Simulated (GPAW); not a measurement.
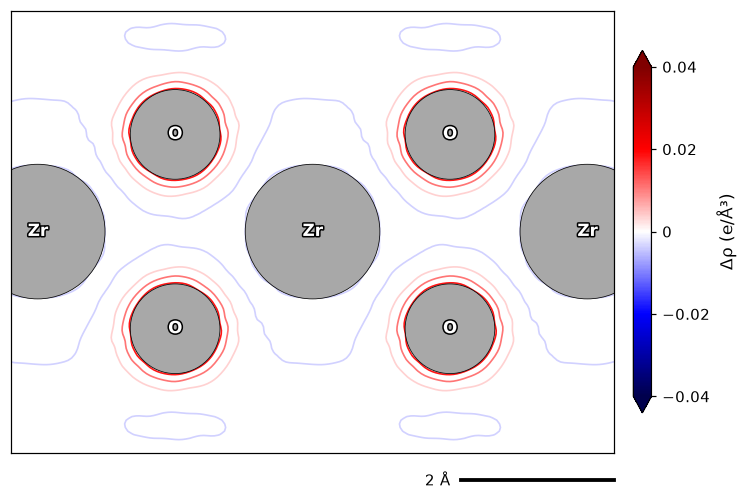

ZrO2. Difference of the valence pseudo-densities of two functionals at the same geometry, on the (011̄) plane of the calculation cell: one of PBEsol and RPBE less the other.

Both computed with GPAW (plane waves, PAW), on the same k-point mesh. Grey discs cover the atomic cores.

```
Zr O
1.0
     0.00000    2.54507    2.54507
     2.54507    0.00000    2.54507
     2.54507    2.54507    0.00000
Zr O
1 2
Cartesian
  0.0000 0.0000 0.0000
  3.8176 3.8176 3.8176
  1.2725 1.2725 1.2725
```

### Which was subtracted from which, and what does the map show?

It is RPBE less PBEsol. Against PBEsol, RPBE gives less density around Zr (−0.005 e/Å³ on average at 1.2 Å from the nucleus), more density around O (+0.008 e/Å³ on average at 0.7 Å from the nucleus), less density in the space between the atoms (−0.002 e/Å³ on average) and a change of −0.005 e/Å³ at the midpoint of Zr–O.

Wall times with 3 atoms in the input: PBEsol band structure, 59 s; RPBE band structure, 65 s. They ran on one thread of Arm Neoverse V2. This isn't a like-for-like benchmark. The hosts were shared with other jobs, which can slow a run.
